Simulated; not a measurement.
System: CaAu₅, space group F-43m (No. 216).

Starting cell:
```yaml
crystal:
  lattice:
    - [0.00000, 3.86007, 3.86007]
    - [3.86007, 0.00000, 3.86007]
    - [3.86007, 3.86007, 0.00000]
  atoms:
    - { symbol: Ca, position: [0.00000, 0.00000, 0.00000] }
    - { symbol: Au, position: [0.75000, 0.75000, 0.75000] }
    - { symbol: Au, position: [0.37530, 0.87410, 0.37530] }
    - { symbol: Au, position: [0.37530, 0.37530, 0.87410] }
    - { symbol: Au, position: [0.37530, 0.37530, 0.37530] }
    - { symbol: Au, position: [0.87410, 0.37530, 0.37530] }
```

Computed with an electronic-structure code: third-order Birch-Murnaghan fit to density functional energies at scaled volumes of the given relaxed cell, shape and atoms relaxed at each volume (as far as symmetry leaves them free); energies count from the fitted minimum; plane waves with PAW datasets, Γ-centred k mesh. Level: PBEsol, no spin polarisation.

wave cutoff 420 eV; k mesh 8×8×8; occupations Gaussian; smearing width 0.1 eV.

Describe the result: the energy above the minimum and pressure against volume. The volume takes the values 18.021, 18.597, 19.172, 19.747, 20.322 Å³/atom.

A third-order Birch–Murnaghan fit gives V0 = 19.16 Å³/atom, B0 = 124 GPa and B′ = 5.4. The energy above the minimum is 30.1 meV/atom at volume 18.021 Å³/atom and 23.8 meV/atom at 20.322 Å³/atom; the lowest computed point is at volume 19.172 Å³/atom (0.0 meV/atom). The pressure falls from 8.98 GPa at volume 18.021 Å³/atom to −6.16 GPa at 20.322 Å³/atom, and changes sign near 19.16 Å³/atom. The solid is metallic at every point.

| volume (Å³/atom) | energy above the minimum (meV/atom) | pressure (GPa) |
| --- | --- | --- |
| 18.021 | 30.1 | 8.98 |
| 18.597 | 6.9 | 4.04 |
| 19.172 | 0.0 | −0.05 |
| 19.747 | 6.4 | −3.41 |
| 20.322 | 23.8 | −6.16 |

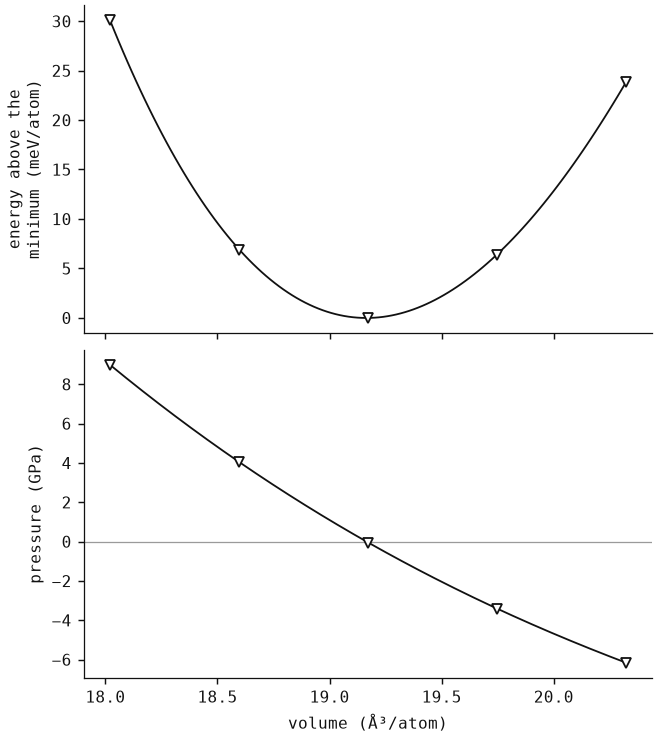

Wall time of the runs with 6 atoms in the input, where recorded: PBEsol relaxation (4 runs), 38 to 94 s each; PBEsol cell relaxation, 96 s. They ran on one thread of Arm Neoverse V1. Launch command: `dft run input.yaml --threads 1 --pin off --max-ram 2560MiB --backend cpu --events-out ev --progress --plain --runs-dir out`. Each time covers all that its run computed. The hosts were shared, so the times are rough. The program was a development build.
